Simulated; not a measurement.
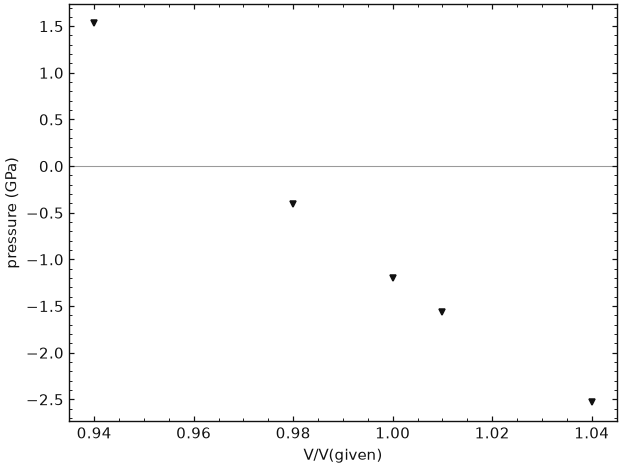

The picture above shows the pressure against V/V(given).

Calculation: periodic Kohn-Sham DFT of a crystal at fixed atoms, scaled to the stated factor times the given cell; pressure positive in compression, energy less spherical unpolarised free atoms. Level: PBEsol.

### For which of these solids was it computed?
A. LiPt, P-6m2 (No. 187), 13.6 Å³/atom
B. Ba, Im-3m (No. 229), 62.5 Å³/atom
C. In, R-3m (No. 166), 26.4 Å³/atom

C, In: pressure from −2.533 GPa to 1.531 GPa. The others give: LiPt, pressure from −6.2 GPa to 7.7 GPa; Ba, pressure from −0.877 GPa to −0.087 GPa.

For Ba, limits of the calculation: no spin-orbit coupling on heavy atoms; the volumes run don't bracket the minimum of the energy, so any equilibrium value is extrapolated.

For In, limits of the calculation: PAW files made with PBE; field gradient without spin-orbit coupling on heavy atoms; no gap: field gradients move with the k mesh; the atomic fractions, and in a volume scan the shape, are frozen while scaling, which makes layered, chain and framework solids too stiff.

For LiPt, limits of the calculation: field gradient without spin-orbit coupling on heavy atoms; no gap: field gradients move with the k mesh; no spin-orbit coupling on heavy atoms; the atomic fractions, and in a volume scan the shape, are frozen while scaling, which makes layered, chain and framework solids too stiff.

Timing: 14 timed runs behind this took 2.9 to 45 s of wall time each (median 14 s), on one thread of various Intel Xeon processors. Launch command of the longest: `dft run input.yaml --threads 1 --pin off --max-ram 3072MiB --backend cpu --events-out ev --progress --plain --runs-dir out`. The hosts were shared, and the program was a development build.
